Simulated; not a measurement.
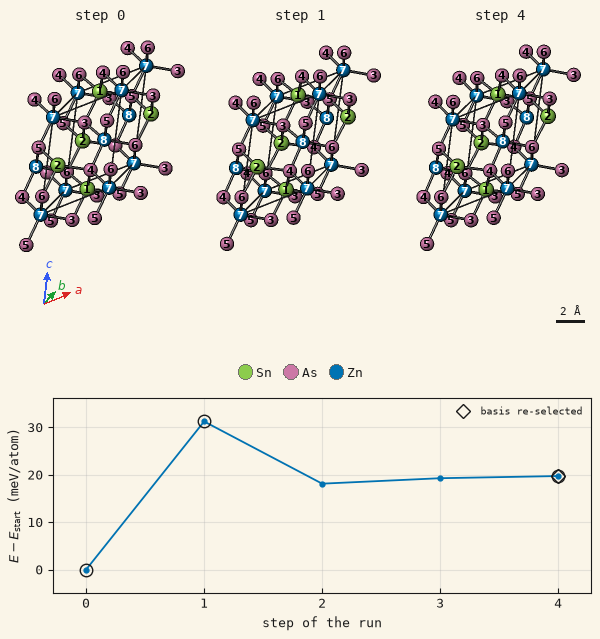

Frames of a relaxation of a crystal of ZnSnAs2 (set up in I-42d), marked on the history of the run. The picture is a ball-and-stick view of the cell of the calculation, seen from a free direction.

The start goes back to a measured structure.

These are results of DFT, PAW plane waves, PBE, not measurements.

Input
```yaml
crystal:
  lattice:
    - [0.0, 5.938379, 0.0]
    - [5.938379, 0.0, 0.0]
    - [2.969189, 2.969189, -5.938379]
  atoms:
    - { symbol: Sn, position: [0.5, 0.5, 0.0] }
    - { symbol: Sn, position: [0.25, 0.75, 0.5] }
    - { symbol: As, position: [0.375, 0.362, 0.75] }
    - { symbol: As, position: [0.638, 0.125, 0.25] }
    - { symbol: As, position: [0.875, 0.888, 0.75] }
    - { symbol: As, position: [0.112, 0.625, 0.25] }
    - { symbol: Zn, position: [0.0, 0.0, 0.0] }
    - { symbol: Zn, position: [0.75, 0.25, 0.5] }
  symmetry: { tolerance: 0.0003 }
kpoints:
  mp_grid: { grid: [6, 6, 6], shift: [0, 0, 0] }
magnetization:
  spin_polarized: false
scf:
  occupations: { method: fermi_dirac }
  lower_state_search: "off"
hamiltonian:
  pseudopotentials: { kind: paw }
  xc: pbe
basis:
  ecutwfc: 420
  fft_grid_basis: typed
relax:
  max_steps: 80
  cell: { p_target: 5.0 }
  f_tol: 0.03
output:
  forces: true
  stress: true
  eigenvalues: true
  bader: true
  populations: true
  elf: true
  write_potential: true
  volumetric_format: npy
  dos:
    e_range: [-12, 8]
    de: 0.05
    projected: { site_lists: { As: [As], Sn: [Sn], Zn: [Zn] } }
  write_density: true
checkpoint:
  read: saved_state
```

Command:
```bash
dft run input.yaml --threads 2 --pin off --max-ram 3584MiB --backend cpu --events-out ev --progress --plain --runs-dir out
```

Question: What happens along the run?

Answer: The largest moves relative to the cell, 0.078 Å, are those of As3, As4, As5 and As6. As5 goes along +b. Sn and Zn stay in place. The drawn cell changes as follows: a = b 5.938 → 5.782 Å (−2.6 %), c 7.273 → 7.108 Å (−2.3 %); the volume changes by −7.2 %. Some distances before and after: As3–Zn7 2.528 → 2.424 Å, Sn1–As3 2.617 → 2.600 Å. Bond angles that change, for instance: Zn7–As6–Zn8 112.3° → 115.5°, Sn1–As6–Sn2 106.7° → 104.1°. The space group stays I-42d (No. 122). The energy rises by 19.7 meV per atom in 3 accepted moves (4 points after the start). With the target pressure of 5 GPa, the enthalpy E + pV changes by −38.8 meV per atom. The largest force component goes from 0.55 to 0.00055 eV/Å. The pressure goes from 0.66 to 4.99 GPa. At 1 point the geometry stayed and the basis and grid were re-selected for the new cell (energy shift of 0.5 meV per atom at most each time). The run took roughly 6 core-minutes on a shared host. Energy changes below include the shifts from bases selected anew. From step 0 to 1: As atoms move most (0.06 Å), volume −8.4 %, energy +31.2 meV per atom. From step 1 to 4: As atoms move most (0.02 Å), volume +1.3 %, energy −11.5 meV per atom.
